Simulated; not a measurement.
## Single-point calculation of Ru

- system: Ru (P6₃/mmc, 2 atoms in the cell)
- method: DFT, PBE, plane waves, PAW, no spin polarisation

The structure derives from a Materials Project entry. Figures and captions count atoms from 1; the log counts them from 0 in places.

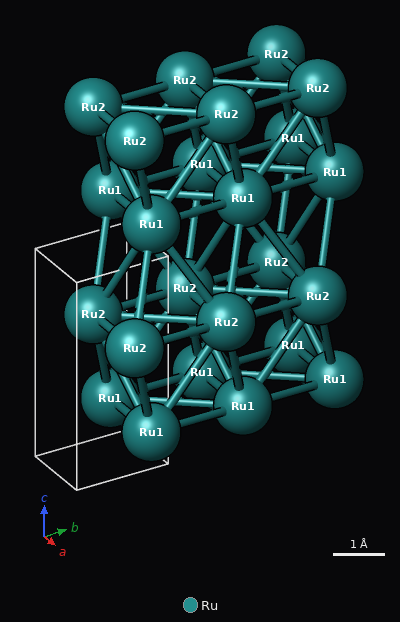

Fig. 1: The input geometry (ball-and-stick view of the cell of the calculation, repeated 2 × 3 × 2, seen slightly off an axis; atoms are numbered from 1 in the order of the input). Near neighbours in the crystal (not all of them lie inside the picture): Ru has 12 Ru at 2.64 to 2.70 Å.

**Summary**

- outcome: converged
- space group (tolerance 0.01 Å): P6₃/mmc (194)
- electrons treated: 32
- free energy: −11757.3595 eV
- Fermi energy: 23.812 eV
- gap on the k-point mesh: none (metallic)
- pressure: 7.95 GPa
- largest force (length of the vector): under 0.001 eV/Å
- hardware: 1 thread of Intel Xeon (Sapphire Rapids), 64 GiB of memory available, shared host
- wall time: 4.1 s
- peak memory: 0.47 GiB

Settings noted for this run: basis.ecutrho_ratio set to 12; scf.lower_state_search set to standard; scf.occupations.width set to 0.005 (from 0.1). The cell is under a pressure of 7.9 GPa at this level, so it is not at its volume of zero pressure.

**Input**
```yaml
crystal:
  lattice:
    - [2.6971192339, 0.0, 0.0]
    - [-1.348559617, 2.3357737735, 0.0]
    - [0.0, 0.0, 4.2653526335]
  atoms:
    - { symbol: Ru, position: [0.3333333333, 0.6666666667, 0.25] }
    - { symbol: Ru, position: [0.6666666667, 0.3333333333, 0.75] }
basis:
  ecutwfc: 420
  ecutrho_ratio: 12
kpoints:
  mp_grid: { grid: [18, 18, 10] }
hamiltonian:
  xc: pbe
scf:
  occupations: { method: gaussian, width: 0.005 }
  lower_state_search: standard
output:
  forces: true
  eigenvalues: true
  stress: true
```

Run as:
```bash
dft run input.yaml --threads 1 --pin off --max-ram 2560MiB --backend cpu --events-out ev --progress --plain --runs-dir out
```

**What the program printed**
```
Engine: dft, x86_64-unknown-linux-gnu
Pseudopotentials: kind: paw
Pseudopotential: Ru, paw, valence charge 16, recommended cutoff 420 eV (normal), Ru.paw
Functional definition: PBE
  parameter kappa = 0.804
  parameter beta = 0.06672455060314922
  exchange = pbe_x(kappa = kappa, mu = beta*pi^2/3)
  correlation = pbe_c(beta = beta)
Crystal: 2 atoms, lattice volume = 26.871 Å³
Basis set: ecut = 420 eV, 537 PW (Γ), exchange–correlation on 64×64×100 points (8 copies of the dense FFT grid, shifted against one another)
Bands: 20, of which v1, the nominal top of the filled ones, is band 16 counted from 1 (15 counted from 0)
Symmetry: 24 space group operations
Space group: P63/mmc (ITA 194), of the structure as read, at distance tolerance 3.0e-5 Å
k-points: 222 of 3240
Non-local potential: Ru, projectors of the file, l = 0: 3, l = 1: 2, l = 2: 2, l = 3: 1
PAW form: soft (Blöchl's): semilocal exchange-correlation on the pseudo side does not see the compensation charge
PAW one-centre angular grid: Ru, 590 points (default); XC on 64 Gauss nodes
Initial density: superposition of atomic densities (neutral atoms: chi_scale 0, normalization atom), corrected by the library's trained network
Initial wavefunctions: pseudopotential atomic-orbital guess
Functional: x = pbe(κ = 0.804, μ = 0.2195149727645171), c = pbe(β = 0.06672455060314922)
SCF iter   1: F=—  HF=-11757.356043 eV  |F-HF|=—  |Δ(HF+E_count)|=         —  Δρ=6.79e-3  dr2=2.36e-3  ethr=1.77e-3  ⟨swp⟩=5.6  Hψ=17887  notcnv=0
preconditioner: auto → none  [metal: Δε(μ)=0.004 eV  Ē_g=5.914 eV  σ=0.005 eV  W_gap=0.42  n_scr=8 (ndim 8)  ℏωp=28.7 eV  f_vac=0.000  D(μ)=2.22/eV (n_scr^D=22)  sad-step TF]
SCF iter   2: F=—  HF=-11757.358442 eV  |F-HF|=—  |Δ(HF+E_count)|=   2.40e-3  Δρ=3.98e-3  dr2=8.57e-4  ethr=7.39e-6  ⟨swp⟩=2.0  Hψ=10580  notcnv=0  defer=74
SCF iter   3: F=—  HF=-11757.359496 eV  |F-HF|=—  |Δ(HF+E_count)|=   1.05e-3  Δρ=2.79e-4  dr2=3.68e-6  ethr=2.68e-6  ⟨swp⟩=2.0  Hψ=6956  notcnv=0  defer=74
SCF iter   4: F=—  HF=-11757.359499 eV  |F-HF|=—  |Δ(HF+E_count)|=   2.80e-6  Δρ=1.07e-4  dr2=6.92e-7  ethr=1.15e-8  ⟨swp⟩=2.0  Hψ=7925  notcnv=0  defer=74
SCF iter   5: F=—  HF=-11757.359499 eV  |F-HF|=—  |Δ(HF+E_count)|=   5.80e-7  Δρ=2.89e-5  dr2=1.17e-7  ethr=2.16e-9  ⟨swp⟩=2.0  Hψ=7898  notcnv=0  defer=74
SCF iter   6: F=-11757.359499 eV  HF=-11757.359499 eV  |F-HF|=2.91e-11  |Δ(HF+E_count)|=   2.56e-8  Δρ=2.82e-6  dr2=9.48e-10  ethr=3.13e-10  ⟨swp⟩=5.0  Hψ=15182  notcnv=0
SCF 1 converged in 6 iterations: F = -11757.359499 eV  dr2 = 9.48e-10
  greatest PAW one-centre occupation: 0.998 electrons in one spin orbital (limit 2), on the Ru atom at site 1 (counted from 0), in its partial waves of l = 0
```

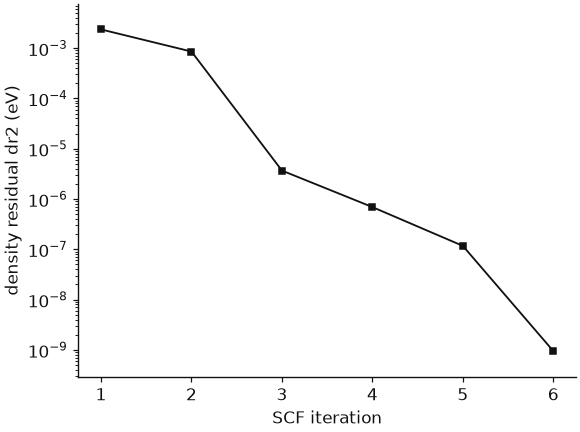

Fig. 2: Convergence of the self-consistent field: density residual dr2 against the SCF iteration. The residual falls at every step.

```
SCF converged after 6 iterations
Free energy (F): -11757.359499 eV
Harris-Foulkes:  -11757.359499 eV  (|F-HF|=2.91e-11)
Internal energy: -11757.359470 eV  (E = F + TS)
E sigma→0 (E₀):  -11757.359485 eV
Entropy (-TS):   -0.000029 eV (-0.014 meV/atom)
Fermi energy:    23.811564 eV
--- Per-component energies (eV) ---
  E_band       = -97.269117
  E_kinetic    = 1029.836883
  E_local      = -2493.958974  (includes V_loc(G=0)·N_el)
  E_nonlocal   = 686.010662
  E_hartree    = 801.762708
  E_xc         = -381.784982
  E_vxc        = -479.395312  (∫ρ·V_xc dr)
  E_paw        = -6921.451159  (= ΣΔE_a)
  E_vpaw       = -443.286238  (= ΣTr[D̂ρ^β])
  E_aug_tail   = 0.000022  (compensation charges beyond the density's cutoff)
  E_ewald      = -4477.774630
  E_smearing   = -0.000029  (= −TS)
  E_closure    = -0.000000  (closes the sum)
  Σ components = -11757.359499   (vs F -11757.359499, Δ=0.00e0)
--- Forces (eV/Å), atoms counted from 1 ---
  atom   1  Ru    -0.00000000    -0.00000000    -0.00000000
  atom   2  Ru     0.00000000     0.00000000     0.00000000
  max |Σ_I F_I| component: 1.39e-17 eV/Å
--- Stress (GPa, compression-positive) ---
        7.869027      -0.000000       0.000000
        0.000000       7.869027      -0.000000
        0.000000      -0.000000       8.110329
  P = ⅓ Tr σ = 7.9495 GPa (79.495 kbar)
--- Band table (eV; the first three rows and the last of 222) ---
  k-point 0: bands = ["-49.3266", "-49.1117", "-19.8355", "-18.8680", "-18.8680", "-18.6913", "-18.6913", "-18.6466", "15.7800", "17.5418", "21.1881", "21.1881", "21.3757", "21.8836", "21.8836", "22.4112", "22.4112", "25.0319", "25.0319", "25.1372"]
  k-point 1: bands = ["-49.3214", "-49.1170", "-19.8077", "-18.8637", "-18.8637", "-18.6957", "-18.6957", "-18.6772", "15.8938", "17.5804", "21.1177", "21.1177", "21.3185", "21.8153", "21.8153", "22.5716", "22.5716", "24.7562", "25.0397", "25.0397"]
  k-point 2: bands = ["-49.3064", "-49.1325", "-19.7268", "-18.8512", "-18.8512", "-18.7655", "-18.7083", "-18.7083", "16.2217", "17.6844", "20.9941", "20.9941", "21.1663", "21.6377", "21.6377", "22.9561", "22.9561", "23.8288", "25.0320", "25.0320"]
  k-point 221: bands = ["-49.0949", "-49.0949", "-19.5860", "-19.5860", "-19.3138", "-19.3138", "-18.8510", "-18.8510", "19.0626", "19.0626", "19.6527", "19.6527", "21.0780", "21.0780", "22.6217", "22.6217", "25.0773", "25.0773", "32.3648", "32.3648"]
```

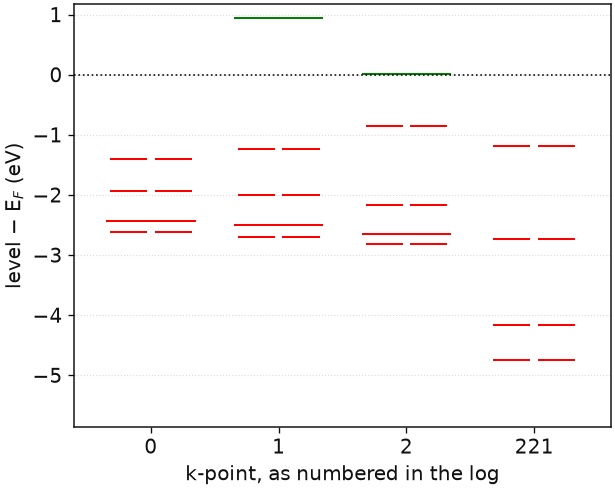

Fig. 3: Kohn–Sham levels near the Fermi level (dotted) at the few k-points that the log prints; levels within 0.02 eV of each other stand side by side. The system is metallic on the full mesh.
